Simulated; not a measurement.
Take the following structure.

```
Ni S
1.0
     9.57520    0.00000    0.00000
    -4.78760    8.29236    0.00000
     0.00000    0.00000    3.14193
Ni S
9 9
Direct
  0.50946 0.75473 0.15062
  0.91194 0.82387 0.48395
  0.24527 0.75473 0.15062
  0.17613 0.08806 0.48395
  0.57860 0.15721 0.81728
  0.91194 0.08806 0.48395
  0.84279 0.42140 0.81728
  0.24527 0.49054 0.15062
  0.57860 0.42140 0.81728
  0.77581 0.88790 0.00786
  0.77876 0.55752 0.34119
  0.11210 0.88790 0.00786
  0.44248 0.22124 0.34119
  0.44543 0.89086 0.67453
  0.77876 0.22124 0.34119
  0.10914 0.55457 0.67453
  0.11210 0.22419 0.00786
  0.44543 0.55457 0.67453
```

Before looking at a picture, describe the arrangement of atoms.

Answer. It has the composition NiS. The atoms follow space group R3m (No. 160); the Bravais lattice is rhombohedral (trigonal R). The cell has 18 atoms, namely 9 Ni, 9 S. Ni is coordinated by five S at 2.25 to 2.36 Å. S is coordinated by five Ni at 2.25 to 2.36 Å. Some metal-metal contacts may not be counted. The bonds build a three-dimensional framework.

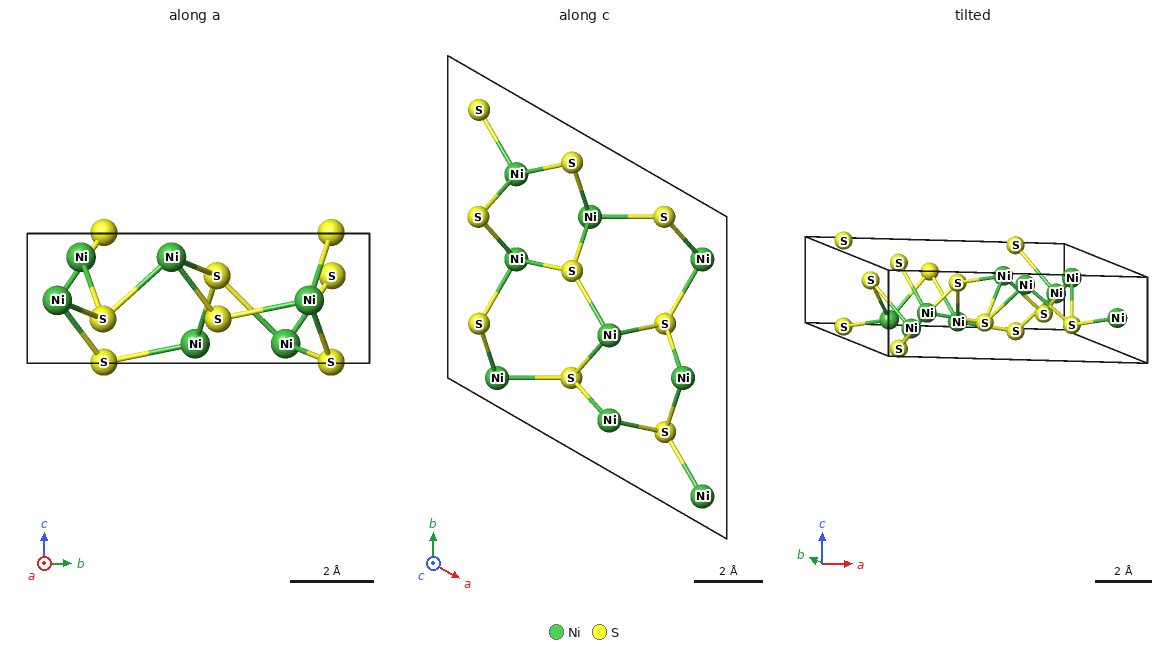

A ball-and-stick picture of a crystal structure, seen along the a axis, along the c axis and slightly off an axis. The parallelepiped is the conventional unit cell.

The cell started as a structure listed in the Materials Project. The final geometry of a relaxation with DFT PBE, scalar-relativistic, plane waves, PAW is shown.

Time and hardware: a run of the PBE cell relaxation behind this (6 atoms in its input) took 9.4 min of wall time on one thread of Intel Xeon Platinum 8175M (Skylake/Cascade Lake), with a peak memory of 0.89 GiB. The command was `dft run input.yaml --threads 1 --pin off --max-ram 2560MiB --backend cpu --events-out ev --progress --plain --runs-dir out`. The host was shared, so the time is rough. The program was a development build.
